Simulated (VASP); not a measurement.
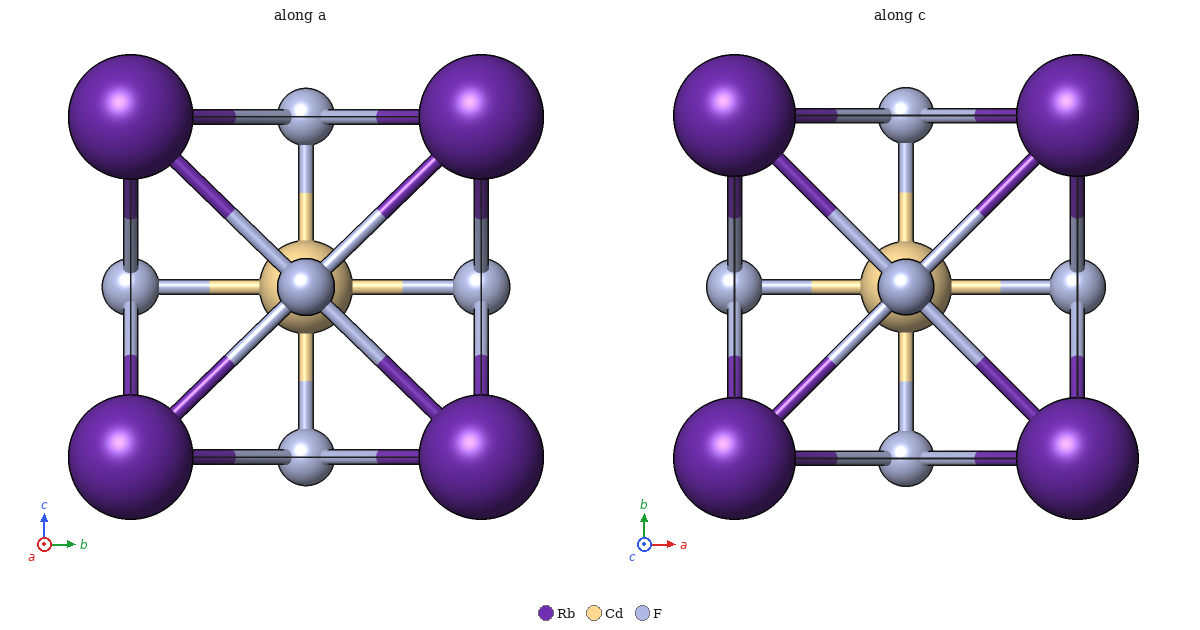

This ball-and-stick model is shown along the a axis and along the c axis. The lines enclose the conventional unit cell; boundary atoms appear with their images.

RbCdF3, space group P4/mmm (No. 123), a = 4.41 Å, b = 4.41 Å, c = 4.28 Å, α = 90.00°, β = 90.00°, γ = 90.00°.

Electronic-structure method: VASP 6.6.1, DFT, PBE, plane waves, PAW. Parameters: plane waves to 520 eV, k-points about 0.24 Å⁻¹ apart, Fermi-Dirac smearing of 0.02 eV.

Question: Is the electronic structure metallic or gapped?

Answer: An insulator at this level, with a gap of 3.14 eV, indirect; the smallest direct gap is 4.94 eV.

Question: What is the computed pressure?

Answer: The computed pressure is 6.2 GPa (compressed: it would expand). The stress isn't hydrostatic: its largest component is 8.5 GPa in size.

Origin of the cell: a structure listed in the Materials Project. The cell was then strained or its atoms displaced on purpose. A calculation with VASP used it as input.

At this level of theory the cell isn't at rest (compressed, at 6 GPa), so its distances can differ from those at equilibrium, the more so the softer the solid.

The PBE single point behind this (5 atoms in its input) took 76 s (wall time) on one MPI rank of Intel Xeon Platinum 8488C. Launch command: `mpirun -np 1 vasp_std`. The host was shared with other jobs.
